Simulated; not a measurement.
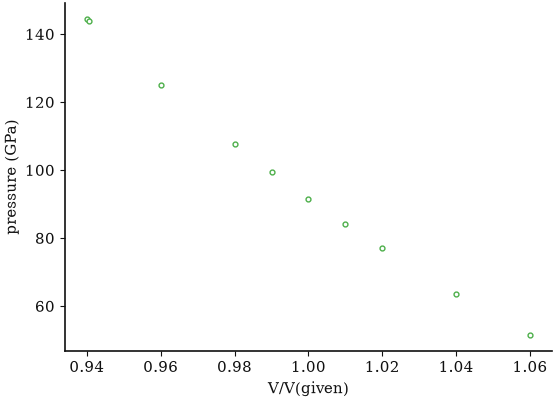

The plot gives the computed pressure against V/V(given).

How it was computed, with an electronic-structure code: periodic Kohn-Sham DFT of a crystal at fixed atoms, scaled to the stated factor times the given cell; pressure positive in compression, energy less spherical unpolarised free atoms. Level: LDA.

For which of these solids was it computed?
A. Re, P6_3/mmc (No. 194), 12.2 Å³/atom
B. ZrOs, Pm-3m (No. 221), 17.4 Å³/atom
C. SnTe, Fm-3m (No. 225), 31.4 Å³/atom

Answer. A, Re: pressure from 51.5 GPa to 144.3 GPa. The others give: ZrOs, pressure from −17.9 GPa to 6.9 GPa; SnTe, pressure from −3.878 GPa to 0.754 GPa.

For Re, limits of the calculation: PAW files made with PBE; cell far from its zero-pressure volume; field gradient without spin-orbit coupling on heavy atoms; no gap: field gradients move with the k mesh; no spin-orbit coupling on heavy atoms; the volumes run don't bracket the minimum of the energy, so any equilibrium value is extrapolated; shape and atomic fractions are frozen while scaling, which makes layered, chain and framework solids too stiff.

For SnTe, limits of the calculation: no spin-orbit coupling on heavy atoms; small gap, it may come from the mesh.

For ZrOs, limits of the calculation: PAW files made with PBE; no spin-orbit coupling on heavy atoms.

Timing: 25 timed runs behind this (inputs of 2 atoms) took 2.8 to 21 s of wall time each (median 3.7 s), on one thread of Arm Neoverse V2 or Intel Xeon Platinum 8488C (Sapphire Rapids). Launch command: `dft run input.yaml --threads 1 --pin off --max-ram 3072MiB --backend cpu --events-out ev --progress --plain --runs-dir out`. The hosts were shared with other jobs. The program was a development build.
